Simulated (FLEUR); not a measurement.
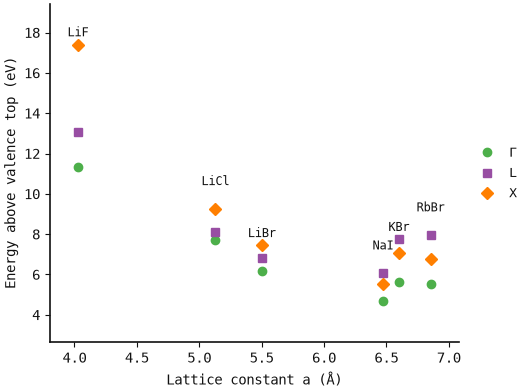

Lowest conduction level at each named k point, counted from the valence-band top at Γ, for six rocksalt crystals against the lattice constant, each in its database cell. All by FLEUR with HSE06, without spin-orbit coupling, no moments; potentials: all-electron.

Question: Does the value at Γ follow the lattice constant?

Answer: Loosely: it tends to fall by about 2.1 eV per Å (correlation −0.93). More than one element changes from compound to compound, so size isn't the only cause. The lowest value is 4.67 eV (NaI) and the highest 11.35 eV (LiF).

Question: With the valence top at Γ, which of these have their lowest conduction level there too?

Answer: LiF, LiCl, LiBr, NaI, KBr and RbBr (direct among these points).

```
compound  a (Å)  k mesh  Γ (eV)  L (eV)  X (eV)
     LiF  4.028   6×6×6   11.35   13.09   17.40
    LiCl  5.130   4×4×4    7.73    8.12    9.26
    LiBr  5.501   4×4×4    6.16    6.81    7.44
     NaI  6.473   4×4×4    4.67    6.07    5.53
     KBr  6.600   4×4×4    5.60    7.75    7.06
    RbBr  6.854   4×4×4    5.52    7.96    6.75
```

Core states are solved in the semilocal potential. Spin-orbit coupling is left out, which matters for I and Br. LiF, LiCl, LiBr and NaI: the k mesh is coarse, so the values aren't converged, least of all with exact exchange. KBr: the k mesh is thin for exact exchange. The cells aren't all at rest for this functional, so they lie at different pressures.

Timing: 6 timed runs behind this (HSE06 single point; inputs of 2 atoms) took 4.8 to 24 min of wall time each (median 11 min), on 2 threads of AMD EPYC 7R13 (Zen 3) or AMD EPYC 7R43 (Zen 3). Launch command: `inpgen -f crystal.txt -profile fastHighL; OMP_NUM_THREADS=2 fleur -warn_only`. The hosts were shared with other jobs.
